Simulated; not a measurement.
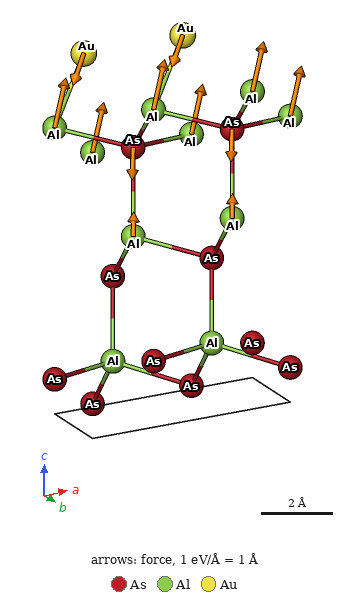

Starting geometry of a slab of composition Al3As3Au (cut from the F-43m phase) with the computed forces as orange arrows. The picture is a ball-and-stick view of the 2 × 1 repeat of the cell, outlined in the plane, without the vacuum, seen from a free direction.

Case: Au put at a bridge As-As site. The slab is the (1 1 1) face of AlAs with Au on it. 3 atoms are held fixed.

Theory: DFT PBEsol, scalar-relativistic, plane waves, PAW.

Input
```yaml
crystal:
  lattice:
    - [4.0125456562, 0.0, 0.0]
    - [-2.0062728281, 3.4749664721, 0.0]
    - [0.0, 0.0, 26.3715170705]
  atoms:
    - { symbol: As, position: [0.0, 0.0, 0.3223174448] }
    - { symbol: Al, position: [0.3333333333, 0.6666666667, 0.3533758573] }
    - { symbol: As, position: [0.3333333333, 0.6666666667, 0.4465510944] }
    - { symbol: Al, position: [0.6666666667, 0.3333333333, 0.4744244196] }
    - { symbol: As, position: [0.6666666667, 0.3333333333, 0.5721729294] }
    - { symbol: Al, position: [0.0, 0.0, 0.5976710038] }
    - { symbol: Au, position: [0.1666666667, 0.3333333333, 0.6848863124], spin: 1.0 }
basis:
  ecutwfc: 420
kpoints:
  mp_grid: { grid: [9, 9, 1] }
hamiltonian:
  xc: pbesol
scf:
  occupations: { method: gaussian, width: 0.05 }
output:
  forces: true
  eigenvalues: true
  populations: true
  write_density: true
  write_potential: true
  elf: true
  volumetric_format: npy
magnetization:
  spin_polarized: true
relax:
  adjacent_minimum: "off"
  f_tol: 0.03
  max_steps: 70
  constraints: [{ sites: [0, 1, 2] }]
efield:
  axis: 3
  dipole_correction: true
  ramp_width: 0.04
```

Command:
```bash
dft run input.yaml --threads 2 --pin off --max-ram 5120MiB --backend cpu --events-out ev --progress --plain --runs-dir out
```

Is this structure relaxed? If not, where do the atoms go?

Answer. It isn't relaxed: the largest force vector, on Al6, is 1.59 eV/Å. The final displacements follow the starting forces only in part (cosine between the two patterns 0.76). The energy falls by 0.237 eV per cell of the calculation in 3 accepted moves (4 points after the start). Largest force component left free by the constraints: 1.5 eV/Å at the start, 0.024 eV/Å at the end. 1 step only repeated the SCF at the same geometry. Al6 moves most: 0.18 Å at 27° to the normal (+c side). Largest moves by element: Al 0.18 Å, Au 0.12 Å, As 0.09 Å. The cell stays as it was. Among the contacts that change: Al6–Au7 2.575 → 2.362 Å, Al4–As5 2.578 → 2.448 Å, As5–Al6 2.412 → 2.480 Å, As3–Al4 2.430 → 2.458 Å. Bond angles that change, for instance: As5–Al6–Au7 132.9° → 139.9°, Al4–As5–Al6 106.2° → 111.5°, Al6–As5–Al6 112.5° → 108.3°.

Limits of the set-up: the periodic images lie only 4.0 Å apart, so the values are limited by the cell's size.

The PBEsol relaxation behind this (7 atoms in its input) took 5.1 min of wall time on 2 threads of Arm Neoverse V2, with a peak memory of 0.99 GiB. The host was shared, so the time is rough. The program was a development build.
